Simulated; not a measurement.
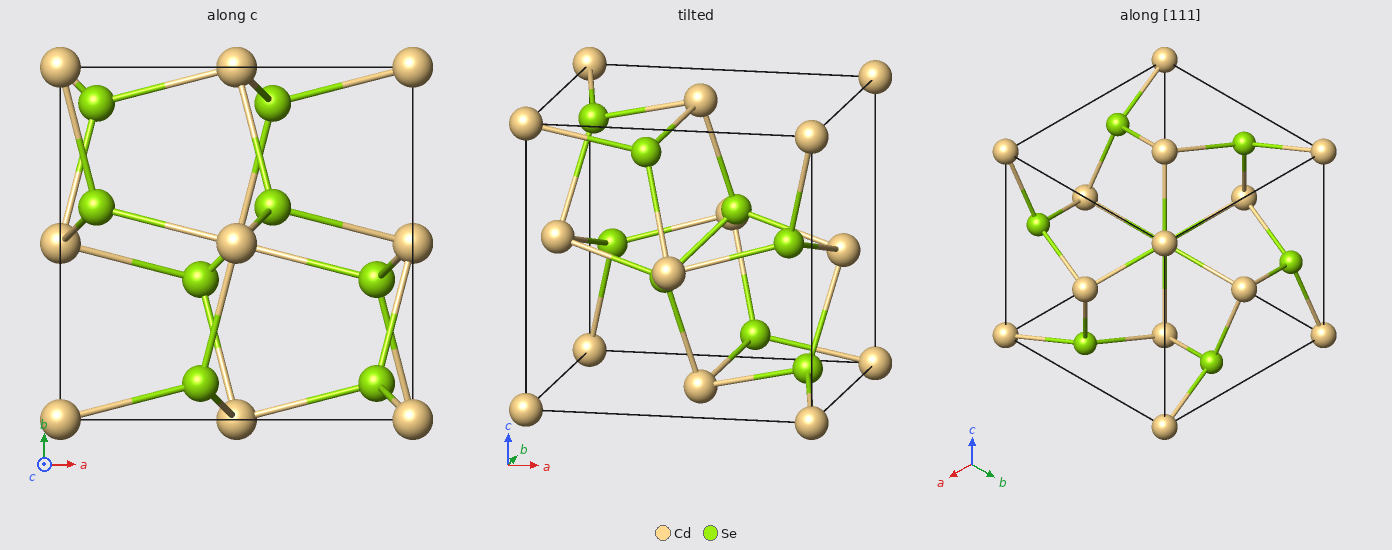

The crystal in a ball-and-stick representation, seen along the c axis, slightly off an axis and along [111]. One conventional unit cell is framed, with atoms on its boundary repeated.

Find the formula by counting the atoms in the cell.

Answer. CdSe2. The cell holds 4 Cd, 8 Se, counting shared atoms by their share.

What lattice type does the structure have?

Answer. Primitive cubic.

Space group?

Answer. Pa-3 (No. 205), with Cd on 4a and Se on 8c.

What are the neighbours of Se?

Answer. Each Se has three Cd and one Se in a distorted tetrahedral arrangement.

Describe the connectivity.

Answer. The bonds build a three-dimensional framework.

Its origin is a structure listed in the Materials Project. Earlier steps of the study may have refined or changed the cell and positions. A calculation with the program used it as input.

The run behind this (12 atoms in its input, 3 SCF iterations) took 4.7 min on one thread of Intel Xeon at 2.5 GHz (Skylake/Cascade Lake), with a peak memory of 0.77 GiB. The host was shared, so the time is rough. The program was a development build.
